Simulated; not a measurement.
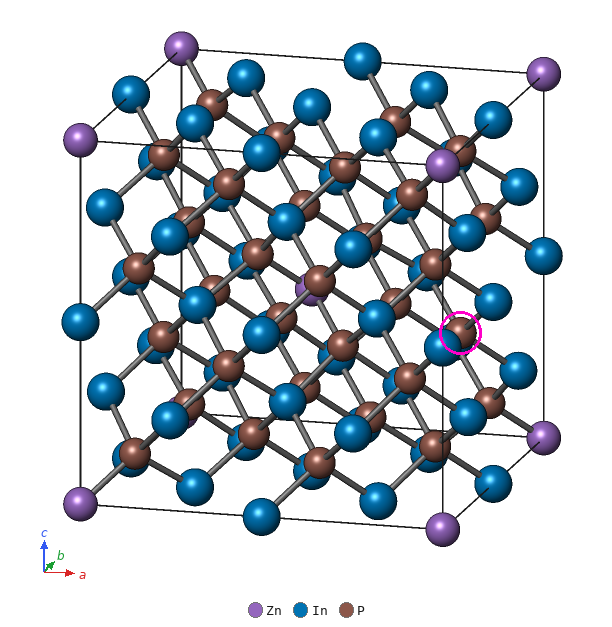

View slightly off an axis, drawn as a ball-and-stick model. Lines trace the edges of the drawn cell (a repeat of the simulation cell).

The composition is ZnIn15P16.

Question: What are the neighbours of In?

Answer: Each In has four P in a tetrahedral arrangement.

Question: One atom is circled. What is it, and what surrounds it?

Answer: It is a phosphorus atom, bonded to four In in a tetrahedral arrangement.

Question: What does the coordination shell of Zn look like?

Answer: Each Zn has four P in a tetrahedral arrangement.

Question: Describe the bonded network.

Answer: The bonds build a three-dimensional framework.

Source of the structure: a structure listed in the Materials Project, repeated into a supercell with a point defect put in. The atoms were relaxed in a fixed cell with DFT LDA, scalar-relativistic, plane waves, PAW.

Cost: the LDA relaxation behind this (32 atoms in its input) took 6.5 min on 4 threads of Intel Xeon at 2.7 GHz, with a peak memory of 3 GiB. The host was shared, so the time is rough. The program was a development build.
